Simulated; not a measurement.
Consider this structure.

```
Ge Si
1.0
     8.03378    0.00000    0.00000
    -4.01689    6.95746    0.00000
     0.00000    0.00000    9.82895
Ge Si
18 6
Direct
  0.16453 0.32906 0.70718
  0.49786 0.50214 0.37385
  0.00427 0.50214 0.37385
  0.32906 0.16453 0.29282
  0.83547 0.16453 0.29282
  0.83547 0.67094 0.29282
  0.83120 0.66239 0.04051
  0.16453 0.83547 0.70718
  0.67094 0.83547 0.70718
  0.99573 0.49786 0.62615
  0.50214 0.49786 0.62615
  0.50214 0.00427 0.62615
  0.49786 0.99573 0.37385
  0.83120 0.16880 0.04051
  0.33761 0.16880 0.04051
  0.66239 0.83120 0.95949
  0.16880 0.83120 0.95949
  0.16880 0.33761 0.95949
  0.00000 0.00000 0.37801
  0.00000 0.00000 0.62199
  0.66667 0.33333 0.71135
  0.66667 0.33333 0.95532
  0.33333 0.66667 0.04468
  0.33333 0.66667 0.28865
```

### What does this file describe?

Chemical formula SiGe3. Space group: R-3m (No. 166). Lattice: rhombohedral (trigonal R). Counting shared atoms by their share gives 6 Si, 18 Ge, or 24 atoms. Ge sits among three Ge and one Si in a tetrahedral arrangement (2.48 Å to Ge, 2.44 Å to Si). The coordination shell of Si holds three Ge and one Si in a tetrahedral arrangement (2.44 Å to Ge, 2.40 Å to Si). The bonds build a three-dimensional framework.

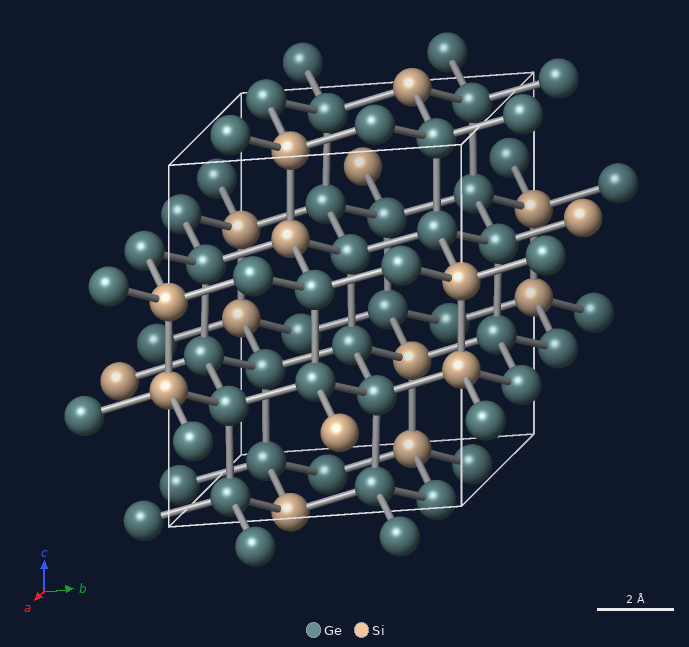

A ball-and-stick rendering, viewed slightly off an axis. Atoms at the boundary of the conventional unit cell (the box) are drawn once for each face, edge or corner they touch. The bonded neighbours beyond the faces are included. Colours: silicon light orange, germanium teal.

Origin of the cell: a structure listed in the Materials Project, with elements exchanged, so it need not be a known form of the compound. Relaxation method: DFT PBE, scalar-relativistic, plane waves, PAW.

The PBE cell relaxation behind this (8 atoms in its input) needed 31 s of wall time on one thread of AMD EPYC 9R45 (Zen 5), with a peak memory of 0.6 GiB. The command was `dft run input.yaml --threads 1 --pin off --max-ram 2560MiB --backend cpu --events-out ev --progress --plain --runs-dir out`. The host was shared, so the time is rough. The program was a development build.
